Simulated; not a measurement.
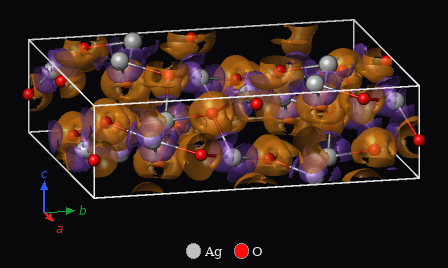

Figure. Ag₂O₃. Bonding charge density, ρ(crystal) − Σ ρ(neutral atoms): orange surfaces at +0.06 and purple ones at −0.06 e/Å³, in the conventional cell seen slightly off an axis (the regions close to the nuclei are left out). Cores are masked to 0.9 Å (Ag) and 0.6 Å (O).

Space group Fdd2; the calculation finds a residual pressure of about 6 GPa at this fixed cell.

The calculation used an electronic-structure code, DFT PBE, scalar-relativistic, plane waves, PAW.

Core electrons are frozen (PAW), so the fields are smoothed inside the atomic spheres.

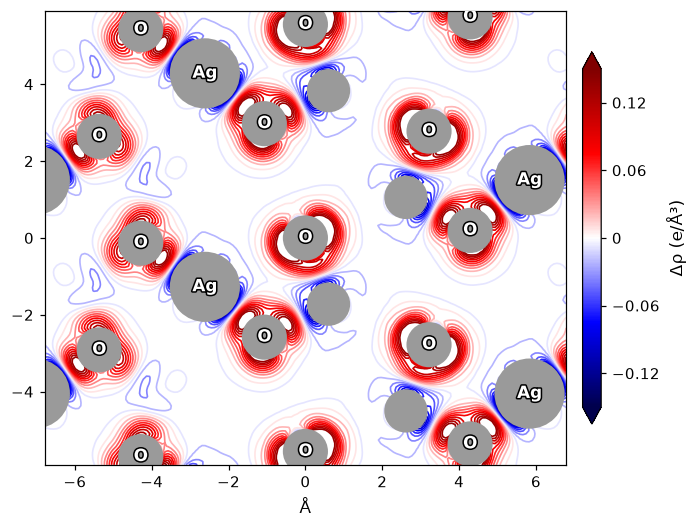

The same field as a map on the (101) plane of the conventional cell, with grey discs over the atomic cores.

> Where does charge go when the atoms form this crystal?

Ag–O (1.96 Å): Δρ is +0.006 e/Å³ at the midpoint (close to a masked core, so read it with care).
Ag–Ag (3.03 Å): Δρ is +0.007 e/Å³ at the midpoint (this contact isn't in the plane drawn).
Over the whole cell, outside the masked cores, the largest gain lies at the edge of the masked core of O, and the largest loss lies at the edge of the masked core of Ag.
In all about 0.25 e an atom is rearranged against the free atoms.
Bader charges: Ag +1.18 and O −0.79 e.

Timing: the run behind this (10 atoms in its input) took 43 s of wall time on 2 threads of AMD EPYC 9R45 (Zen 5), with a peak memory of 0.98 GiB. Command: `dft run input.yaml --threads 2 --pin off --max-ram 4096MiB --backend cpu --events-out ev --progress --plain --runs-dir out`. The host was shared with other jobs. The program was a development build.
